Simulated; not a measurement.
Consider BiTe.

Space group Fm-3m.

The calculation's input:

```
crystal:
  lattice:
    - [0.0, 3.235, 3.235]
    - [3.235, 0.0, 3.235]
    - [3.235, 3.235, 0.0]
  atoms:
    - { symbol: Bi, position: [0.0, 0.0, 0.0] }
    - { symbol: Te, position: [0.5, 0.5, 0.5] }
basis:
  ecutwfc: 500
  fft_grid_basis: typed
kpoints:
  mp_grid: { grid: [8, 8, 8] }
hamiltonian:
  xc: r2scan
  pseudopotentials: { kind: paw }
scf:
  occupations: { method: gaussian, width: 0.05 }
output:
  forces: true
  stress: true
  eigenvalues: true
  bader: true
  write_density: true
  volumetric_format: npy
  elf: true
```

Run with:

```sh
dft run input.yaml --threads 1 --pin off --max-ram 2560MiB --backend cpu --events-out ev --progress --plain --runs-dir out
```

The picture shows the conventional cell (a = 6.47 Å, b = 6.47 Å, c = 6.47 Å, α = 90.00°, β = 90.00°, γ = 90.00°).

Theory: DFT r2SCAN, scalar-relativistic, plane waves, PAW.

### Predict the deformation density (crystal less neutral atoms): where will charge gather?

Bi–Te (3.23 Å): Δρ is +0.04 e/Å³ at the midpoint.
- Over the whole cell, outside the masked cores, the largest gain, 0.04 e/Å³, lies 1.5 Å from a tellurium nucleus and 1.7 Å from a bismuth one, and the largest loss lies at the edge of the masked core of Bi.
- In all about 0.14 e an atom is rearranged against the free atoms.
- Bader charges: Bi +0.45 and Te −0.45 e.

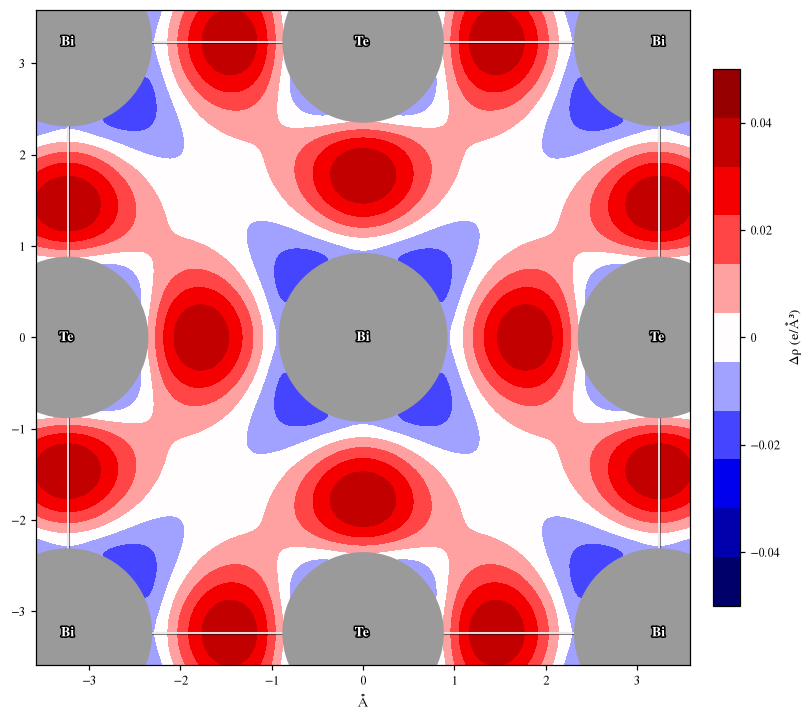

Computed deformation density: a map on the (100) plane of the conventional cell, with grey discs over the atomic cores.

Cores are masked to 0.9 Å (Bi) and 0.9 Å (Te).

In a PAW calculation such maps are meaningful between the atoms, not at the nuclei.

The run took 25 s on 1 thread of Arm Neoverse N1, on a shared host, peak memory 0.55 GiB.
